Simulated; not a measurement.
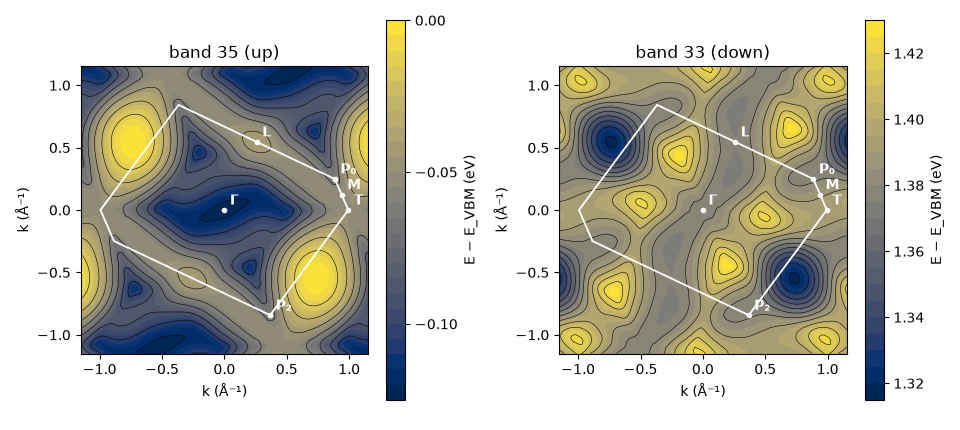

Two bands of CsRuF$_{6}$ in space group R-3m over the plane through Γ, T and M: the highest mostly filled and the lowest mostly empty one.

Theory: DFT PBE, scalar-relativistic, plane waves, PAW; levels and slopes on a dense k mesh at the converged density. Collinear spin polarisation. The levels come from a k mesh of 18×18×18 points. Cell and positions as given, without relaxation. The cell comes from a database of computed structures, not from a measurement.

> Give both levels and their distance at the named points.

| point | lower band (eV) | upper band (eV) | distance (eV) |
| --- | --- | --- | --- |
| Γ | −0.12 | 1.38 | 1.50 |
| T | −0.05 | 1.39 | 1.44 |
| L | −0.04 | 1.38 | 1.41 |

> Where are the band edges of the whole zone?

The valence band has three equivalent maxima at F (spin up), nearly flat in one direction, with masses 5.14 and 7.57 mₑ across; the conduction band has three equivalent minima at F (spin down), principal masses 3.66, 4.82 and 7.24 mₑ. The gap is direct, 1.32 eV at this level of theory, which underestimates gaps and can reorder valleys that lie close. Another valley lies within 0.05 eV of an edge, so the kind of gap can change with the cell or the functional.

The run ends with a net moment of 3.0 μB a cell, the order reached from its starting moments, not necessarily the lowest. Spin-orbit coupling, left out here, can change the gap, its kind, the place of the band edges and the masses, since the compound holds Cs and Ru.

The run behind this (8 atoms in its input) needed 8.7 min of wall time on 2 threads of Arm Neoverse N1, with a peak memory of 2.7 GiB. The command was `dft run input.yaml --threads 2 --pin off --max-ram 5120MiB --backend cpu --events-out ev --progress --plain --runs-dir out`. The host was shared with other jobs. The program was a development build.
